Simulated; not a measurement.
Consider WSe₂.

The calculation's input:

```
crystal:
  lattice:
    - [3.2996318046, 0.0, 0.0]
    - [-1.6498159023, 2.8575649659, 0.0]
    - [0.0, 0.0, 13.149585336]
  atoms:
    - { symbol: W, position: [0.6666666667, 0.3333333333, 0.2501999111] }
    - { symbol: W, position: [0.3333333333, 0.6666666667, 0.7498000889] }
    - { symbol: Se, position: [0.3333333333, 0.6666666667, 0.3768527017] }
    - { symbol: Se, position: [0.6666666667, 0.3333333333, 0.8764523353] }
    - { symbol: Se, position: [0.3333333333, 0.6666666667, 0.1235476647] }
    - { symbol: Se, position: [0.6666666667, 0.3333333333, 0.6231472983] }
  host: atoms
kpoints:
  mp_grid: { grid: [6, 6, 2] }
  band_path:
    path:
      - [0.0, 0.0, 0.0]
      - [0.5, 0.0, 0.0]
      - [0.3333333333, 0.3333333333, 0.0]
      - [0.0, 0.0, 0.5]
      - [0.5, 0.0, 0.5]
      - [0.3333333333, 0.3333333333, 0.5]
      - [0.179687, 0.179688, 0.0]
    npoints: 1
hamiltonian:
  xc:
    exchange: pbe
    correlation: pbe
    exx: { coeff: inverse_dielectric }
scf:
  occupations: { method: fixed }
  n_extra_bands: 5
output:
  forces: true
  stress: true
  eigenvalues: true
  write_density: true
  write_potential: true
  elf: true
  volumetric_format: npy
```

Launched as:

```sh
dft run input.yaml --threads 4 --pin off --max-ram 5529MiB --backend cpu --events-out ev --progress --plain --runs-dir out
```

Below, planes, directions and counts refer to the standardised cell (a = 3.30 Å, b = 3.30 Å, c = 13.15 Å, α = 90.00°, β = 90.00°, γ = 120.00°).

Space group P-3m1; a cell that goes back to a database of computed crystals (as listed there, or changed since), not necessarily the ambient phase; started from the database structure prototype, which need not be the ambient phase.

Computed with DFT, dielectric-dependent PBE0 (fraction 1/eps_inf of PBE), plane waves, PAW.

Predict the valence pseudo-density and electron localisation function between the atoms.

W–Se (2.53 Å): the density is about 0.56 e/Å³ at the midpoint; the ELF is about 0.55 at the midpoint.

Metal or insulator at this level of theory?

It is gapped, with a Kohn–Sham gap of 1.4 eV on the k-point mesh (the band edges may lie off the mesh, which would make the gap smaller).

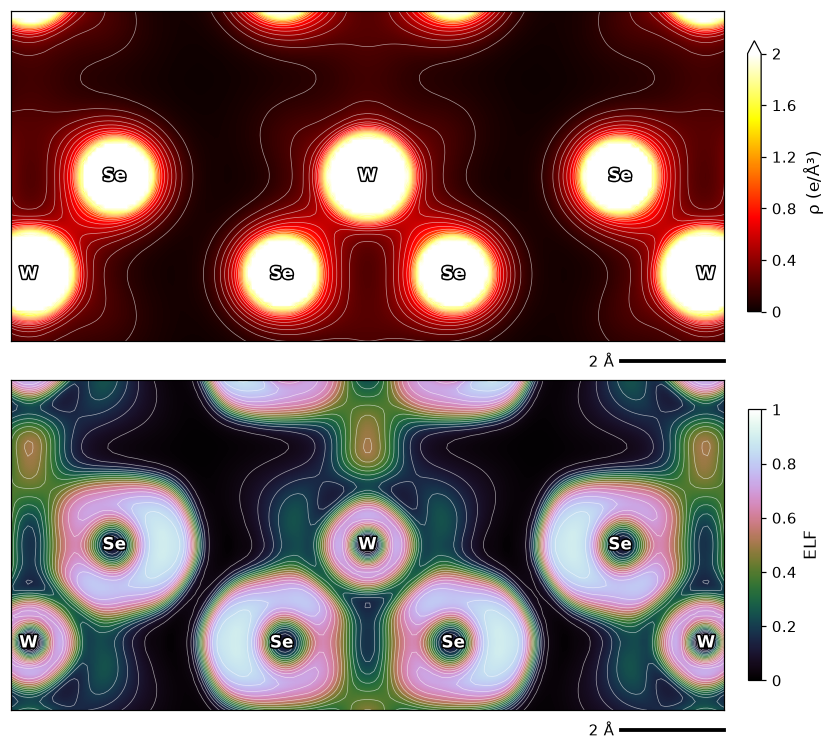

Computed valence pseudo-density and electron localisation function on the (110) plane of the standardised cell, in this order. 

Core electrons are frozen (PAW), and the valence fields are smoothed inside the atomic spheres.

Cost: the run behind this (6 atoms in its input) needed 3.3 min of wall time on 4 threads of Arm Neoverse V2, with a peak memory of 2.8 GiB. The machine was shared, so the time is rough. The program was a development build.
